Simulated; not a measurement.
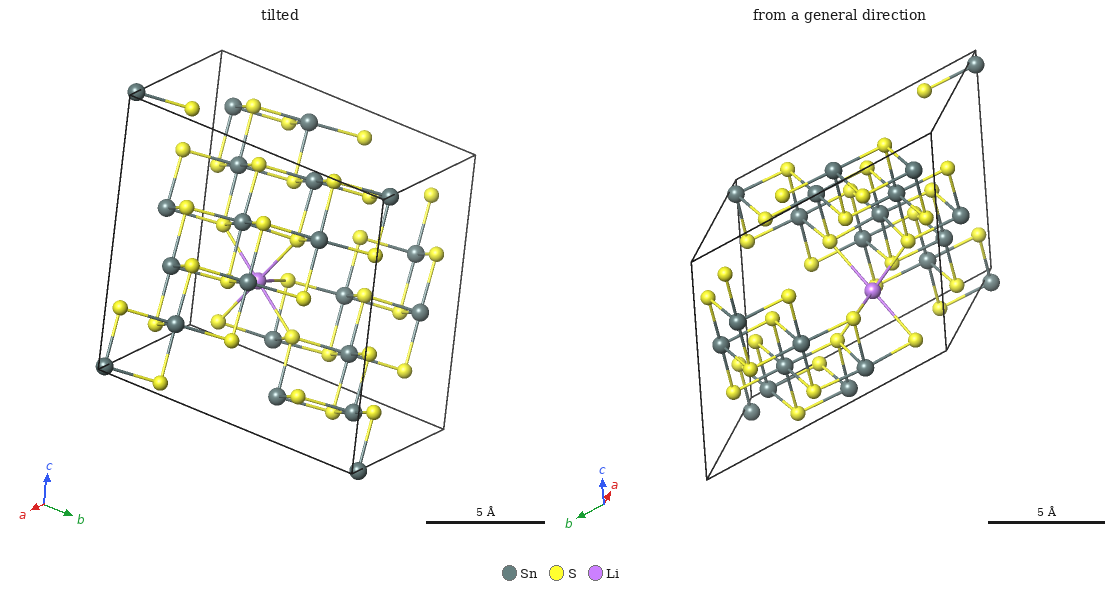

The figure gives a ball-and-stick picture of the atoms, viewed slightly off an axis and from a general direction. The wireframe shows the supercell. The host is SnS2, in a cell of 48 sites, and the cell is neutral.

Question: Name the defect and give its surroundings.

Answer: An interstitial lithium atom. It is bonded to six S in a distorted octahedral arrangement at about 2.8 Å.

Computed with an electronic-structure code, DFT PBE, scalar-relativistic, plane waves, PAW. Settings: a plane-wave cutoff of 420 eV, a 2×2×2 grid in reciprocal space, Gaussian smearing of 0.01 eV, collinear spins.

Question: Is a magnetic moment found?

Answer: No net moment in this solution.

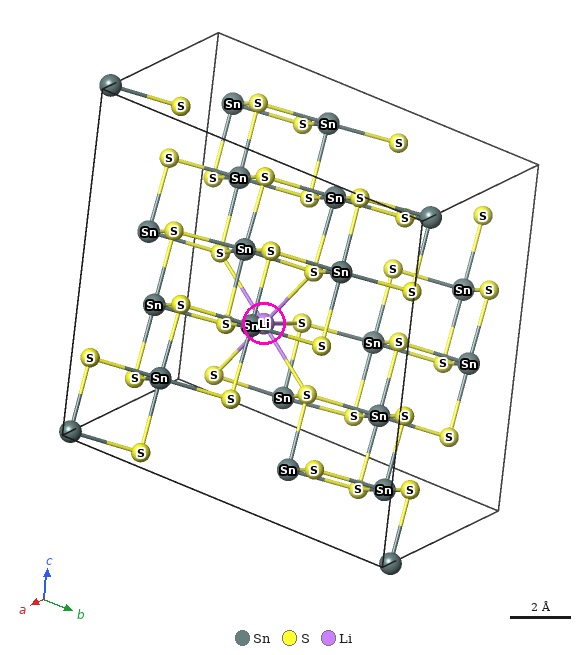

The same cell with a ring at the defect's site.

The atoms were relaxed in the host's cell with DFT PBE, scalar-relativistic, plane waves, PAW.

Cost: the PBE relaxation behind this (49 atoms in its input) took 9 min of wall time on 4 threads of Intel Xeon Platinum 8175M (Skylake/Cascade Lake), with a peak memory of 6.8 GiB. The machine was shared, so the time is rough. The program was a development build.
